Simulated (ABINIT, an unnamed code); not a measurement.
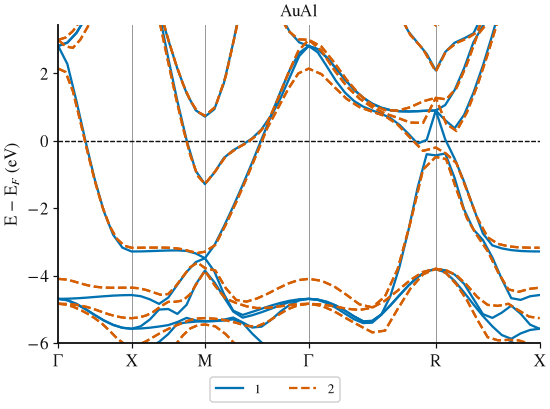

Band structures of CsCl-type AuAl, space group Pm-3m, 2 atoms in the cell (cubic a = 3.224 Å), by two methods on the same cell. Each is counted from its own Fermi level.

Which curve is which? The methods: PBEsol (ABINIT), PBEsol+SOC (unnamed-code LAPW).

Answer. 1 is PBEsol (ABINIT); 2 is PBEsol+SOC (unnamed-code LAPW). PBEsol (ABINIT) gives a metal and PBEsol+SOC (unnamed-code LAPW) gives a metal. Spin-orbit coupling splits levels that are degenerate without it.

Settings. PBEsol (ABINIT): PseudoDojo NC SR PBEsol v0.4.1 standard, no spin polarisation, no spin-orbit coupling, 8×8×8 k mesh, 1034 eV cutoff, Fermi-Dirac smearing of 0.05 eV (ABINIT 10.8.3 (patched build)). PBEsol+SOC (unnamed-code LAPW): all-electron LAPW, relativistic spinors, spin-orbit coupling, no magnetisation, 6×6×6 k mesh, Fermi-Dirac smearing of 0.05 eV (unnamed code).

Bands are joined in order of energy. The two runs differ in program as well. The cell is at −5 GPa in PBEsol (ABINIT) and −6 GPa in PBEsol+SOC (unnamed-code LAPW). The cell comes from a database of computed structures, and whether it is the stable form of this composition wasn't checked.

Wall time with 2 atoms in the input: PBEsol band structure with spin-orbit coupling in the unnamed code, 53 s on one thread of Intel Xeon Platinum 8488C (Sapphire Rapids). Time covers all that its run computed. The hosts were shared with other jobs. The unnamed code was a development build.
